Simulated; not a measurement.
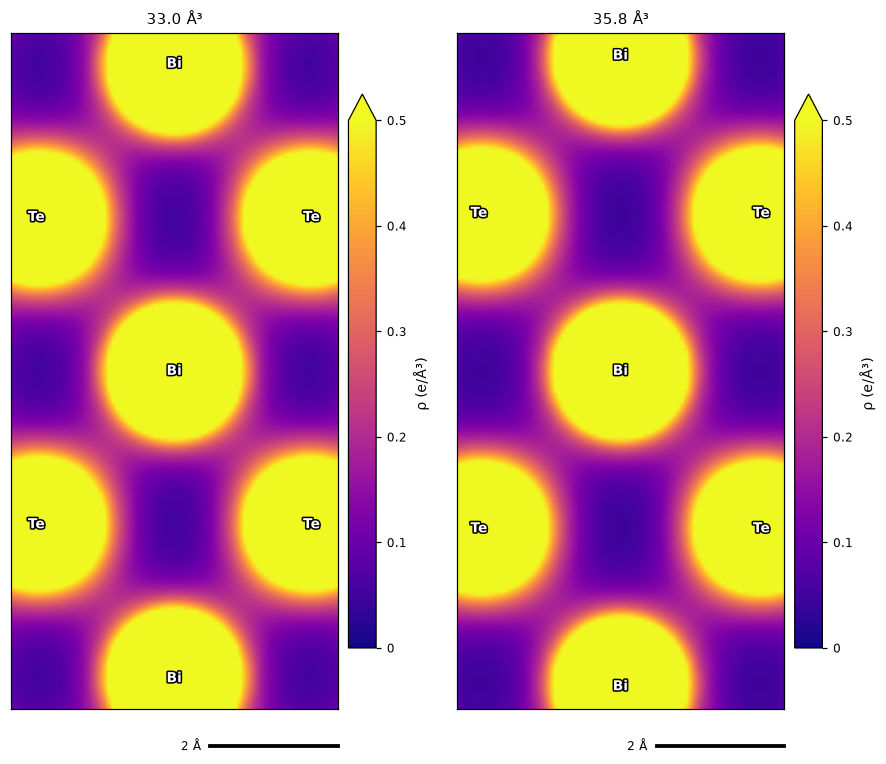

BiTe. The valence pseudo-density of cells scaled evenly to different volumes (given per atom above each panel), on the (110) plane of each (indices in the axes of the cell below), at one length scale and on one colour scale.

A structure from a database of computed crystals, not necessarily the ambient phase.

These are results of an electronic-structure code, Kohn-Sham DFT of a periodic cell, PBE, built-in PAW, not measurements.

Core electrons are frozen (PAW), and the valence fields are smoothed inside the atomic spheres.

The largest cell:

```cif
data_structure
_symmetry_space_group_name_H-M 'P 1'
_symmetry_Int_Tables_number 1
_cell_length_a 4.4245
_cell_length_b 4.4245
_cell_length_c 4.4245
_cell_angle_alpha 67.877
_cell_angle_beta 67.877
_cell_angle_gamma 67.877
_cell_volume 71.50
loop_
_atom_site_label
_atom_site_type_symbol
_atom_site_fract_x
_atom_site_fract_y
_atom_site_fract_z
_atom_site_occupancy
Bi1 Bi 0.50000 0.50000 0.50000 1
Te1 Te 0.00000 0.00000 0.00000 1
```

| volume (Å³/atom) | Bi–Te contact in the plane (Å) | ρ at its midpoint (e/Å³) | pressure (GPa) | 
| --- | --- | --- | --- |
| 33.05 | 3.230 | 0.215 | 1.2 | 
| 35.07 | 3.295 | ? | ? | 
| 35.75 | 3.316 | 0.189 | −2.3 | 

**What values belong in the row with question marks?**

Over the known rows ln ρ falls by 1.50 per Å of Bi–Te distance (the line through the two), which gives 0.195 e/Å³ at 3.295 Å; the calculation gives 0.195 e/Å³. For the pressure, a straight line in volume between the neighbouring rows gives −1.4 GPa; the calculation gives −1.6.

Cost: 3 timed runs behind this (PBE single point; inputs of 2 atoms) needed 4.2 s of wall time each, on 2 threads of Arm Neoverse N1. Launch command: `dft run input.yaml --threads 2 --pin off --max-ram 5120MiB --backend cpu --events-out ev --progress --plain --runs-dir out`. The hosts were shared with other jobs. The program was a development build.
